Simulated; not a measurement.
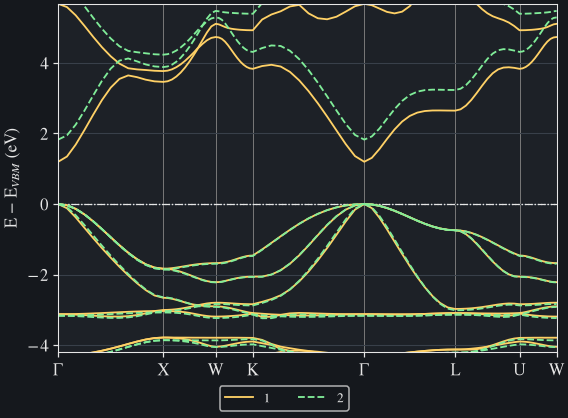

Band structures of zincblende AgI, space group F-43m, 2 atoms in the primitive cell (cubic a = 6.473 Å), by two methods on the same cell. Each is counted from its own valence-band top.

Question: Which curve is which? The methods: PBEsol, r2SCAN.

Answer: 1 is PBEsol; 2 is r2SCAN. PBEsol gives a gap of 1.20 eV along the path and r2SCAN gives a gap of 1.83 eV along the path.

Settings. PBEsol: all-electron LAPW, no spin polarisation, no spin-orbit coupling, 7×7×7 k mesh, Fermi-Dirac smearing of 0.05 eV. r2SCAN: all-electron LAPW, no spin polarisation, no spin-orbit coupling, 7×7×7 k mesh, Fermi-Dirac smearing of 0.05 eV.

Spin-orbit coupling is left out, which matters for I. LDA, GGA and most meta-GGA functionals understate gaps.

Wall time of the runs with 2 atoms in the input: PBEsol band structure, 20 s; r2SCAN band structure, 25 s. They ran on one thread of Intel Xeon at 2.7 GHz. Each time covers all that its run computed. The hosts were shared, so the times are rough. The program was a development build.
